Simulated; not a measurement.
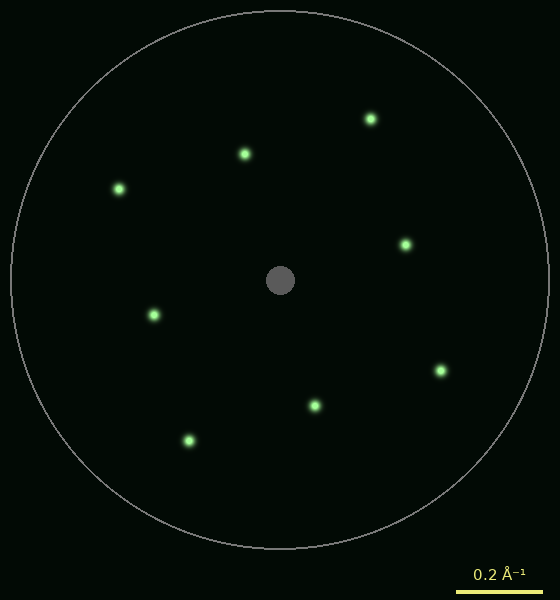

Simulated LEED pattern at 90 eV and normal incidence, from the upper face of a slab model. Spot positions follow from the surface net; brightness is a rough single-scattering estimate from the outer layers, good only for telling present from absent.

> What surface net do the spots show?

The spots form a square reciprocal net with shortest vectors 0.307 and 0.307 Å⁻¹ at 90.0°. The primitive real-space mesh has edges 3.26 and 3.26 Å at 90.0° (or its supplement) and area 10.6 Å².

The slab has composition Ti (24 atoms a cell, 4.7 Å thick). Structure: the geometry relaxed in a fixed cell with DFT PBE, scalar-relativistic, plane waves, PAW.

Time and hardware: a run of the PBE relaxation behind this needed 4.3 min (wall time) on 4 threads of Intel Xeon 6975P-C (Granite Rapids). Shared host; development build.
